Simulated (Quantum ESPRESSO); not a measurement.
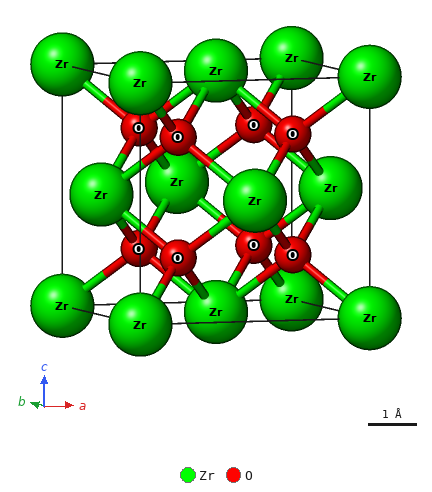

**Figure 1.** The input geometry (ball-and-stick view of the cell 4 times as large as that of the calculation, set on its symmetry axes, seen at an oblique angle). An atom can appear more than once, as a periodic image. Near neighbours in the periodic cell (some may lie outside the picture): Zr has 8 O at 2.20 Å; O has 4 Zr at 2.20 Å.

**Projected density-of-states run, with input and output: ZrO$_{2}$ (part 1 of 2)**

ZrO$_{2}$ (3 atoms in the cell), computed with Kohn-Sham DFT of a periodic cell, PBE, DFT+U, SSSP 1.3 efficiency PBE, no spin polarisation (Quantum ESPRESSO 7.5).

The structure derives from a Materials Project entry.

Input file:
```
&CONTROL
  calculation = 'scf'
  prefix = 'pwscf'
  outdir = './tmp'
  pseudo_dir = './pseudo'
  tprnfor = .true.
  tstress = .true.
  disk_io = 'low'
/
&SYSTEM
  ibrav = 0
  nat = 3
  ntyp = 2
  ecutwfc = 55
  ecutrho = 440
  nbnd = 22
  occupations = 'smearing'
  smearing = 'fd'
  degauss = 0.00367493
/
&ELECTRONS
  conv_thr = 6d-10
  electron_maxstep = 120
  mixing_beta = 0.3
/
ATOMIC_SPECIES
Zr    91.2240 Zr_pbe_v1.uspp.F.UPF
O     15.9990 O.pbe-n-kjpaw_psl.0.1.UPF
CELL_PARAMETERS angstrom
   0.0000000000    2.5450727058    2.5450727058
   2.5450727058    0.0000000000    2.5450727058
   2.5450727058    2.5450727058    0.0000000000
ATOMIC_POSITIONS angstrom
Zr     0.0000000000    0.0000000000    0.0000000000
O      3.8176090587    3.8176090587    3.8176090587
O      1.2725363529    1.2725363529    1.2725363529
K_POINTS automatic
9 9 9 0 0 0
HUBBARD {ortho-atomic}
U Zr-4d 2.0
```

File pp_density.in:
```
&INPUTPP
  prefix = 'pwscf'
  outdir = './tmp'
  filplot = 'density.dat'
  plot_num = 0
/
&PLOT
  nfile = 1
  filepp(1) = 'density.dat'
  iflag = 3
  output_format = 6
  fileout = 'density.cube'
/
```

File pp_potential.in:
```
&INPUTPP
  prefix = 'pwscf'
  outdir = './tmp'
  filplot = 'potential.dat'
  plot_num = 11
/
&PLOT
  nfile = 1
  filepp(1) = 'potential.dat'
  iflag = 3
  output_format = 6
  fileout = 'potential.cube'
/
```

File nscf.in:
```
&CONTROL
  calculation = 'nscf'
  prefix = 'pwscf'
  outdir = './tmp'
  pseudo_dir = './pseudo'
  disk_io = 'low'
/
&SYSTEM
  ibrav = 0
  nat = 3
  ntyp = 2
  ecutwfc = 55
  ecutrho = 440
  nbnd = 22
  occupations = 'tetrahedra_opt'
/
&ELECTRONS
  conv_thr = 1d-08
  electron_maxstep = 120
  mixing_beta = 0.3
  startingwfc = 'random'
/
ATOMIC_SPECIES
Zr    91.2240 Zr_pbe_v1.uspp.F.UPF
O     15.9990 O.pbe-n-kjpaw_psl.0.1.UPF
CELL_PARAMETERS angstrom
   0.0000000000    2.5450727058    2.5450727058
   2.5450727058    0.0000000000    2.5450727058
   2.5450727058    2.5450727058    0.0000000000
ATOMIC_POSITIONS angstrom
Zr     0.0000000000    0.0000000000    0.0000000000
O      3.8176090587    3.8176090587    3.8176090587
O      1.2725363529    1.2725363529    1.2725363529
K_POINTS automatic
14 14 14 0 0 0
HUBBARD {ortho-atomic}
U Zr-4d 2.0
```

File projwfc.in:
```
&PROJWFC
  prefix = 'pwscf'
  outdir = './tmp'
  filpdos = 'p'
  Emin = -2
  Emax = 23
  DeltaE = 0.05
/
```

Hardware: 1 thread of Arm Neoverse V1, 24 GiB of memory available, shared host.

Run as:
```bash
OMP_NUM_THREADS=1 pw.x -in pw.in > pw.out
OMP_NUM_THREADS=1 pp.x -in pp_density.in > pp_density.out
OMP_NUM_THREADS=1 pp.x -in pp_potential.in > pp_potential.out
OMP_NUM_THREADS=1 pw.x -in nscf.in > nscf.out
OMP_NUM_THREADS=1 projwfc.x -in projwfc.in > projwfc.out
```

The program's output:
```
This program is part of the open-source Quantum ESPRESSO suite
     for quantum simulation of materials; please cite
         "P. Giannozzi et al., J. Phys.:Condens. Matter 21 395502 (2009);
         "P. Giannozzi et al., J. Phys.:Condens. Matter 29 465901 (2017);
         "P. Giannozzi et al., J. Chem. Phys. 152 154105 (2020);
          URL
     in publications or presentations arising from this work. More details at

     file O.pbe-n-kjpaw_psl.0.1.UPF: wavefunction(s)  2P renormalized
     Message from routine setup:
     using ibrav=0 with symmetry is DISCOURAGED, use correct ibrav instead

     G-vector sticks info
     --------------------
     sticks:   dense  smooth     PW     G-vecs:    dense   smooth      PW
     Sum        1393     703    211                34621    12195    2085

     Using Slab Decomposition

     bravais-lattice index     =            0
     lattice parameter (alat)  =       6.8016  a.u.
     unit-cell volume          =     222.4985 (a.u.)^3
     number of atoms/cell      =            3
     number of atomic types    =            2
     number of electrons       =        24.00
     number of Kohn-Sham states=           22
     kinetic-energy cutoff     =      55.0000  Ry
     charge density cutoff     =     440.0000  Ry
     scf convergence threshold =      6.0E-10
     mixing beta               =       0.3000
     number of iterations used =            8  plain     mixing
     Exchange-correlation= SLA  PW   PBX  PBC
                           (   1   4   3   4   0   0   0)
     Hubbard projectors: ortho-atomic
     Hubbard parameters of DFT+U (Dudarev formulation) in eV:
     U(Zr-4d) =  2.0000

     Internal variables: lda_plus_u =T, lda_plus_u_kind = 0

     Internal variables: orbital_resolved =F, hub_pot_fix =F, apply_U = F

     celldm(1)=   6.801647  celldm(2)=   0.000000  celldm(3)=   0.000000
     celldm(4)=   0.000000  celldm(5)=   0.000000  celldm(6)=   0.000000

     crystal axes: (cart. coord. in units of alat)
               a(1) = (   0.000000   0.707107   0.707107 )
               a(2) = (   0.707107   0.000000   0.707107 )
               a(3) = (   0.707107   0.707107   0.000000 )

     reciprocal axes: (cart. coord. in units 2 pi/alat)
               b(1) = ( -0.707107  0.707107  0.707107 )
               b(2) = (  0.707107 -0.707107  0.707107 )
               b(3) = (  0.707107  0.707107 -0.707107 )

     PseudoPot. # 1 for Zr read from file:
     Zr_pbe_v1.uspp.F.UPF
     Pseudo is Ultrasoft + core correction, Zval = 12.0
     Generated by new atomic code, or converted to UPF format
     Using radial grid of  887 points,  6 beta functions with:
                l(1) =   0
                l(2) =   0
                l(3) =   1
                l(4) =   1
                l(5) =   2
                l(6) =   2
     Q(r) pseudized with  6 coefficients,  rinner =    1.200   1.200   1.200
                                                       1.200   1.200

     PseudoPot. # 2 for O  read from file:
     O.pbe-n-kjpaw_psl.0.1.UPF
     Pseudo is Projector augmented-wave + core cor, Zval =  6.0
     Generated using "atomic" code by A. Dal Corso  v.5.0.99 svn rev. 10869
     Shape of augmentation charge: BESSEL
     Using radial grid of 1095 points,  4 beta functions with:
                l(1) =   0
                l(2) =   0
                l(3) =   1
                l(4) =   1
     Q(r) pseudized with 0 coefficients

     atomic species   valence    mass     pseudopotential
     Zr               12.00    91.22400     Zr( 1.00)
     O                 6.00    15.99900     O ( 1.00)

     48 Sym. Ops., with inversion, found

   Cartesian axes

     site n.     atom                  positions (alat units)
         1        Zr     tau(   1) = (   0.0000000   0.0000000   0.0000000  )
         2        O      tau(   2) = (   1.0606602   1.0606602   1.0606602  )
         3        O      tau(   3) = (   0.3535534   0.3535534   0.3535534  )

     number of k points=    35  Fermi-Dirac smearing, width (Ry)=  0.0037
                       cart. coord. in units 2pi/alat
        k(    1) = (   0.0000000   0.0000000   0.0000000), wk =   0.0027435
        k(    2) = (   0.0785674   0.0785674  -0.0785674), wk =   0.0219479
        k(    3) = (   0.1571348   0.1571348  -0.1571348), wk =   0.0219479
        k(    4) = (   0.2357023   0.2357023  -0.2357023), wk =   0.0219479
        k(    5) = (   0.3142697   0.3142697  -0.3142697), wk =   0.0219479
        k(    6) = (   0.1571348   0.0000000  -0.0000000), wk =   0.0164609
        k(    7) = (   0.2357023   0.0785674  -0.0785674), wk =   0.0658436
        k(    8) = (   0.3142697   0.1571348  -0.1571348), wk =   0.0658436
        k(    9) = (   0.3928371   0.2357023  -0.2357023), wk =   0.0658436
        k(   10) = (  -0.2357023  -0.3928371   0.3928371), wk =   0.0658436
        k(   11) = (  -0.1571348  -0.3142697   0.3142697), wk =   0.0658436
        k(   12) = (  -0.0785674  -0.2357023   0.2357023), wk =   0.0658436
        k(   13) = (  -0.0000000  -0.1571348   0.1571348), wk =   0.0329218
        k(   14) = (   0.3142697   0.0000000  -0.0000000), wk =   0.0164609
        k(   15) = (   0.3928371   0.0785674  -0.0785674), wk =   0.0658436
        k(   16) = (   0.4714045   0.1571348  -0.1571348), wk =   0.0658436
        k(   17) = (  -0.1571348  -0.4714045   0.4714045), wk =   0.0658436
        k(   18) = (  -0.0785674  -0.3928371   0.3928371), wk =   0.0658436
        k(   19) = (  -0.0000000  -0.3142697   0.3142697), wk =   0.0329218
        k(   20) = (   0.4714045   0.0000000  -0.0000000), wk =   0.0164609
        k(   21) = (   0.5499719   0.0785674  -0.0785674), wk =   0.0658436
        k(   22) = (  -0.0785674  -0.5499719   0.5499719), wk =   0.0658436
        k(   23) = (  -0.0000000  -0.4714045   0.4714045), wk =   0.0329218
        k(   24) = (   0.6285394   0.0000000  -0.0000000), wk =   0.0164609
        k(   25) = (  -0.0000000  -0.6285394   0.6285394), wk =   0.0329218
        k(   26) = (   0.3142697   0.1571348  -0.0000000), wk =   0.0658436
        k(   27) = (   0.3928371   0.2357023  -0.0785674), wk =   0.1316872
        k(   28) = (  -0.2357023  -0.3928371   0.5499719), wk =   0.1316872
        k(   29) = (   0.4714045   0.1571348  -0.0000000), wk =   0.0658436
        k(   30) = (  -0.1571348  -0.4714045   0.6285394), wk =   0.1316872
        k(   31) = (  -0.0785674  -0.3928371   0.5499719), wk =   0.1316872
        k(   32) = (  -0.0000000  -0.3142697   0.4714045), wk =   0.0658436
        k(   33) = (  -0.0785674  -0.5499719   0.7071068), wk =   0.0658436
        k(   34) = (  -0.0000000  -0.4714045   0.6285394), wk =   0.0658436
        k(   35) = (  -0.0785674  -0.3928371   0.7071068), wk =   0.0658436

     Dense  grid:    34621 G-vectors     FFT dimensions: (  45,  45,  45)

     Smooth grid:    12195 G-vectors     FFT dimensions: (  36,  36,  36)

     Check: negative core charge=   -0.000002

     Initial potential from superposition of free atoms

     starting charge      23.9978, renormalised to      24.0000

     negative rho (up, down):  5.990E-02 0.000E+00

     STARTING HUBBARD OCCUPATIONS:

     =================== HUBBARD OCCUPATIONS ===================
     ------------------------ ATOM    1 ------------------------
     Tr[ns(  1)] =   2.00000
     eigenvalues:
       0.200  0.200  0.200  0.200  0.200
     eigenvectors (columns):
       1.000  0.000  0.000  0.000  0.000
       0.000  1.000  0.000  0.000  0.000
       0.000  0.000  1.000  0.000  0.000
       0.000  0.000  0.000  1.000  0.000
       0.000  0.000  0.000  0.000  1.000
     occupation matrix ns (before diag.):
       0.200  0.000  0.000  0.000  0.000
       0.000  0.200  0.000  0.000  0.000
       0.000  0.000  0.200  0.000  0.000
       0.000  0.000  0.000  0.200  0.000
       0.000  0.000  0.000  0.000  0.200

     Number of occupied Hubbard levels =    2.0000

     Atomic wfc used for Hubbard projectors are orthogonalized

     Starting wfcs are   21 randomized atomic wfcs +    1 random wfcs

     Self-consistent Calculation

     iteration #  1     ecut=    55.00 Ry     beta= 0.30
     Davidson diagonalization with overlap
     ethr =  1.00E-02,  avg # of iterations =  4.4

     =================== HUBBARD OCCUPATIONS ===================
     ------------------------ ATOM    1 ------------------------
     Tr[ns(  1)] =   1.22765
     eigenvalues:
       0.067  0.067  0.160  0.160  0.160
     eigenvectors (columns):
       0.179  0.984  0.000  0.000 -0.000
       0.000  0.000 -0.245 -0.960 -0.136
       0.000  0.000 -0.641  0.265 -0.720
      -0.984  0.179 -0.000 -0.000  0.000
      -0.000 -0.000  0.727 -0.089 -0.681
     occupation matrix ns (before diag.):
       0.067 -0.000 -0.000  0.000  0.000
      -0.000  0.160 -0.000  0.000  0.000
      -0.000 -0.000  0.160  0.000  0.000
       0.000  0.000  0.000  0.067 -0.000
       0.000  0.000  0.000 -0.000  0.160

     Number of occupied Hubbard levels =    1.2277

     negative rho (up, down):  6.136E-02 0.000E+00

     total energy              =    -182.64677665 Ry
     estimated scf accuracy    <       1.17869899 Ry

     iteration #  2     ecut=    55.00 Ry     beta= 0.30
     Davidson diagonalization with overlap
     ethr =  4.91E-03,  avg # of iterations =  1.4

     negative rho (up, down):  6.280E-02 0.000E+00

     total energy              =    -182.81405107 Ry
     estimated scf accuracy    <       0.04873345 Ry

     iteration #  3     ecut=    55.00 Ry     beta= 0.30
     Davidson diagonalization with overlap
     ethr =  2.03E-04,  avg # of iterations =  2.5

     negative rho (up, down):  6.507E-02 0.000E+00

     total energy              =    -182.82123820 Ry
     estimated scf accuracy    <       0.01689136 Ry

     iteration #  4     ecut=    55.00 Ry     beta= 0.30
     Davidson diagonalization with overlap
     ethr =  7.04E-05,  avg # of iterations =  2.6

     negative rho (up, down):  6.563E-02 0.000E+00

     total energy              =    -182.82197265 Ry
     estimated scf accuracy    <       0.00179968 Ry

     iteration #  5     ecut=    55.00 Ry     beta= 0.30
     Davidson diagonalization with overlap
     ethr =  7.50E-06,  avg # of iterations =  4.5

     negative rho (up, down):  6.557E-02 0.000E+00

     total energy              =    -182.82244643 Ry
     estimated scf accuracy    <       0.00046314 Ry

     iteration #  6     ecut=    55.00 Ry     beta= 0.30
     Davidson diagonalization with overlap
     ethr =  1.93E-06,  avg # of iterations =  1.5

     negative rho (up, down):  6.552E-02 0.000E+00

     total energy              =    -182.82244690 Ry
     estimated scf accuracy    <       0.00007897 Ry

     iteration #  7     ecut=    55.00 Ry     beta= 0.30
     Davidson diagonalization with overlap
     ethr =  3.29E-07,  avg # of iterations =  1.0

     negative rho (up, down):  6.546E-02 0.000E+00

     total energy              =    -182.82245948 Ry
     estimated scf accuracy    <       0.00000170 Ry

     iteration #  8     ecut=    55.00 Ry     beta= 0.30
     Davidson diagonalization with overlap
     ethr =  7.08E-09,  avg # of iterations =  2.0

     negative rho (up, down):  6.547E-02 0.000E+00

     total energy              =    -182.82245966 Ry
     estimated scf accuracy    <       0.00000024 Ry

     iteration #  9     ecut=    55.00 Ry     beta= 0.30
     Davidson diagonalization with overlap
     ethr =  1.02E-09,  avg # of iterations =  2.0

     negative rho (up, down):  6.547E-02 0.000E+00

     total energy              =    -182.82245972 Ry
     estimated scf accuracy    <       0.00000011 Ry

     iteration # 10     ecut=    55.00 Ry     beta= 0.30
     Davidson diagonalization with overlap
     ethr =  4.60E-10,  avg # of iterations =  2.2

     negative rho (up, down):  6.547E-02 0.000E+00

     total energy              =    -182.82245974 Ry
     estimated scf accuracy    <       0.00000004 Ry

     iteration # 11     ecut=    55.00 Ry     beta= 0.30
     Davidson diagonalization with overlap
     ethr =  1.70E-10,  avg # of iterations =  1.0

     negative rho (up, down):  6.547E-02 0.000E+00

     End of self-consistent calculation

     =================== HUBBARD OCCUPATIONS ===================
     ------------------------ ATOM    1 ------------------------
     Tr[ns(  1)] =   2.01848
     eigenvalues:
       0.121  0.121  0.256  0.256  0.256
     eigenvectors (columns):
      -0.234  0.972 -0.000 -0.000 -0.000
      -0.000  0.000  0.242 -0.825  0.511
      -0.000  0.000  0.646 -0.256 -0.719
       0.972  0.234  0.000 -0.000  0.000
       0.000 -0.000 -0.724 -0.504 -0.470
     occupation matrix ns (before diag.):
       0.121 -0.000 -0.000  0.000  0.000
      -0.000  0.256 -0.000  0.000  0.000
      -0.000 -0.000  0.256  0.000  0.000
       0.000  0.000  0.000  0.121 -0.000
       0.000  0.000  0.000 -0.000  0.256

     Number of occupied Hubbard levels =    2.0185

          k = 0.0000 0.0000 0.0000 (  1471 PWs)   bands (ev):

   -36.0344 -13.8347 -13.8347 -13.8347  -5.7927  -3.1983   7.2923   7.2923
     7.2923  11.8935  11.8935  11.8935  16.2751  16.2751  18.8937  21.8919
    21.8919  21.8919  26.6524  26.6524  26.6524  34.9283

          k = 0.0786 0.0786-0.0786 (  1501 PWs)   bands (ev):

   -36.0290 -13.9198 -13.8427 -13.8427  -5.6207  -3.3151   7.4097   7.4097
     7.6133  11.5899  11.6911  11.6911  16.4838  16.4838  19.2981  21.4395
    21.7069  21.7069  26.3964  27.0436  27.0436  35.4282

          k = 0.1571 0.1571-0.1571 (  1525 PWs)   bands (ev):

   -36.0147 -14.1240 -13.8629 -13.8629  -5.2106  -3.5576   7.7151   7.7151
     8.4115  10.9419  11.2760  11.2760  16.8473  16.8473  19.4204  21.3185
    21.3285  21.3285  25.7980  28.1308  28.1308  34.2665

          k = 0.2357 0.2357-0.2357 (  1528 PWs)   bands (ev):
```
